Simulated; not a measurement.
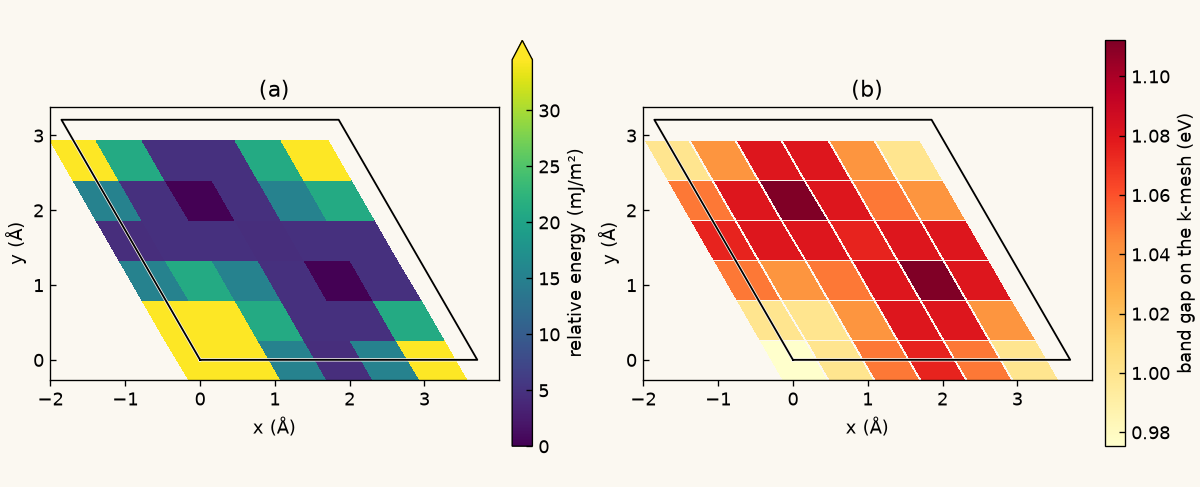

A bilayer of two PtSe₂ sheets (1T type), the upper one turned by 180 degrees about the normal (6 atoms in the cell). The upper layer of a bilayer is slid over the lower one; relaxed at each slide: nothing; the origin of the map has Se4 above Se3; the distance between the facing planes is held at 3.71 Å. Places are given modulo a cell vector. The map is drawn in real space over the plane of the slide. The scan uses a 6 × 6 grid; 7 points were computed and 29 follow by symmetry. Energies are in mJ/m², from the lowest grid point. At a held distance the lowest stacking need not be the one that binds best once the distance relaxes. All numbers below come from DFT PBE+D3(BJ), scalar-relativistic, plane waves, PAW. Settings: cutoff 420 eV, k-mesh 9×9×1, gaussian smearing 0.05 eV, no spin polarisation.

Panel (a) is the energy; panel (b) is the computed band gap on the k-mesh, in eV.

The picture shows one coloured cell a grid point, the outline of one cell of the plane, one colour for all values above the top of the scale.

**How does the band gap on the k-mesh vary over the map, and what is it at the lowest grid point?**

It runs from 0.98 eV at (0/6, 0/6) of the cell vectors to 1.11 eV at (2/6, 4/6) of the cell vectors. At the lowest grid point, (2/6, 4/6) of the cell vectors, it is 1.11 eV.

| second ↓, first → | 0/6 | 1/6 | 2/6 | 3/6 | 4/6 | 5/6 |
| --- | --- | --- | --- | --- | --- | --- |
| 5/6 | 1.00 | 1.04 | 1.08 | 1.08 | 1.04 | 1.00 |
| 4/6 | 1.05 | 1.08 | 1.11 | 1.08 | 1.05 | 1.04 |
| 3/6 | 1.07 | 1.08 | 1.08 | 1.07 | 1.08 | 1.08 |
| 2/6 | 1.05 | 1.04 | 1.05 | 1.08 | 1.11 | 1.08 |
| 1/6 | 1.00 | 1.00 | 1.04 | 1.08 | 1.08 | 1.04 |
| 0/6 | 0.98 | 1.00 | 1.05 | 1.07 | 1.05 | 1.00 |

PAW datasets: the set soft_1.

A run of the calculation behind this (6 atoms in its input) needed 3.5 min (wall time) on 2 threads of AMD EPYC 7R43 (Zen 3). The command was `dft run input.yaml --threads 2 --pin off --max-ram 6144MiB --backend cpu --events-out ev --progress --plain --runs-dir out`. The host was shared, and the program was a development build.
